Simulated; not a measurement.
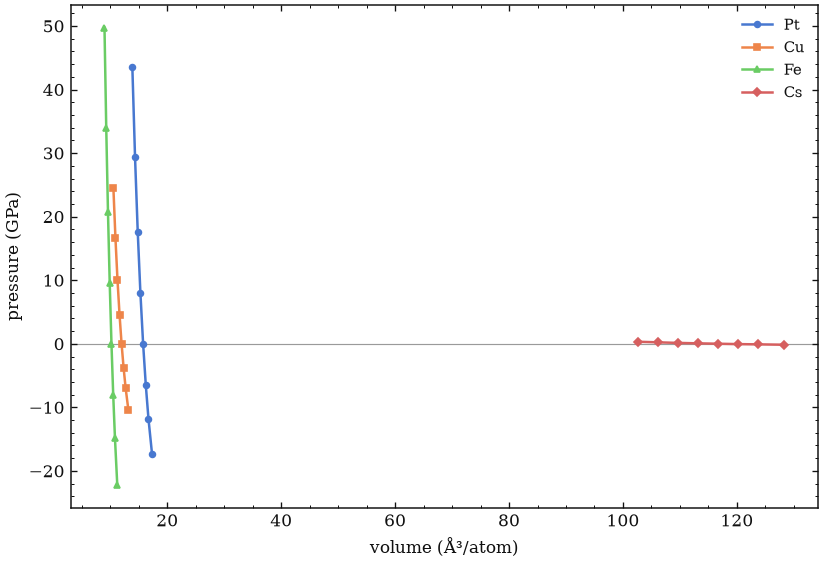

Plotted: pressure against volume, with one curve for each element, for Cs, Cu, Fe and Pt (all in space group P6_3/mmc (No. 194)).

How it was computed, with an electronic-structure code: third-order Birch-Murnaghan fit to density functional energies at scaled volumes of the given relaxed cell, shape and atoms relaxed at each volume; energies count from the fitted minimum; plane waves with PAW datasets, Γ-centred k mesh. Level: PBE, no spin polarisation.

wave cutoff 420 eV; occupations Gaussian; smearing width 0.1 eV.

Settings that differ: Pt: k mesh 18×18×10; Cu: k mesh 18×18×10; Fe: k mesh 21×21×12; Cs: k mesh 9×9×6.

### Order the curves by fitted equilibrium volume, smallest first.

Fe 10.2, Cu 12.0, Pt 15.8, Cs 117.2 Å³/atom.

### Order the curves by fitted bulk modulus, smallest first.

Cs 2, Cu 139, Pt 239, Fe 291 GPa.

### For Pt: what does the pressure do across the range?

It falls from 43.58 GPa at volume 13.864 Å³/atom to −17.41 GPa at 17.330 Å³/atom, and changes sign near 15.76 Å³/atom.

Keep in mind: no spin polarisation, a magnetic state may lie lower (Fe).

Wall-clock times with 2 atoms in the input, where recorded: PBE fixed-volume relaxation (28 runs), 12 to 51 s each; PBE cell relaxation (4 runs), 36 to 54 s each. They ran on one thread of various Arm Neoverse processors. The times give a sense of scale, and aren't a controlled comparison. The hosts were shared, so the times are rough. The program was a development build.
